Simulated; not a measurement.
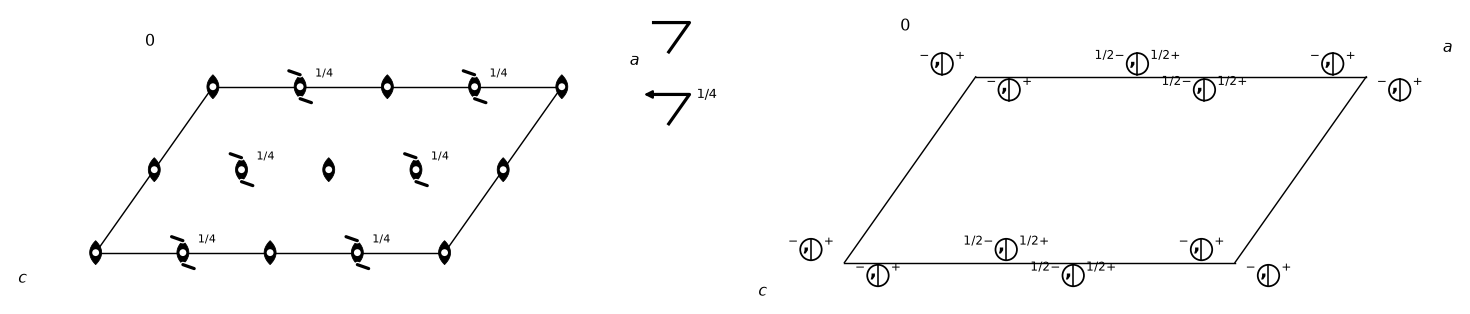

Symmetry elements (left) and general positions (right) of a space group, projected down b, computed from the operations of a computed or model structure of composition BaBiO3.

Symbols follow the International Tables: origin at the upper left, the third axis towards the viewer; heavy, dashed, dotted, dash-dotted and dash-dot-dot lines are mirror, in-plane glide, out-of-plane glide, diagonal (n; with arrows d) and double (e) glide planes seen edge on; arrows at the rim are 2 (full head) and 2₁ (half head) axes in the plane; the corner sign is a plane parallel to the page; fractions are heights. Handed screw axes carry their printed symbol instead of tails.

A circle is a general position, a comma marks the mirror image, + and − with a fraction give the height (along the projection axis: ½+ is ½ plus the coordinate, − is its negative), and a split circle stands for two positions above each other.

Give the Hermann–Mauguin symbol and number.

Answer. No. 12, C2/m; C-centred monoclinic, point group 2/m, 8 general positions a cell.

List the elements shown.

Answer. 2₁ axes along b at (0, 1/4), (0, 3/4), (1/2, 1/4), (1/2, 3/4); 2 axes along b at (0, 0), (0, 1/2), (1/2, 0), (1/2, 1/2); inversion centres at (0, 0), (0, 1/4; b height 1/4), (0, 1/2), (0, 3/4; b height 1/4), (1/2, 0), (1/2, 1/4; b height 1/4), (1/2, 1/2), (1/2, 3/4; b height 1/4); a mirror plane normal to b at height 0; an a glide plane normal to b at height 1/4. Heights repeat every half period; positions are (c, a) fractions, modulo 1.

Write the general positions (in any order).

Answer. For each centring vector (0, 0, 0), (1/2, 1/2, 0):
x, y, z; −x, −y, −z; −x, y, −z; x, −y, z

The r2SCAN fixed-volume relaxation behind this (10 atoms in its input) needed 4.8 min of wall time on 2 threads of Intel Xeon Platinum 8488C (Sapphire Rapids), with a peak memory of 1.8 GiB. Launch command: `dft run input.yaml --threads 2 --pin off --max-ram 5120MiB --backend cpu --events-out ev --progress --plain --runs-dir out`. The host was shared with other jobs. The program was a development build.
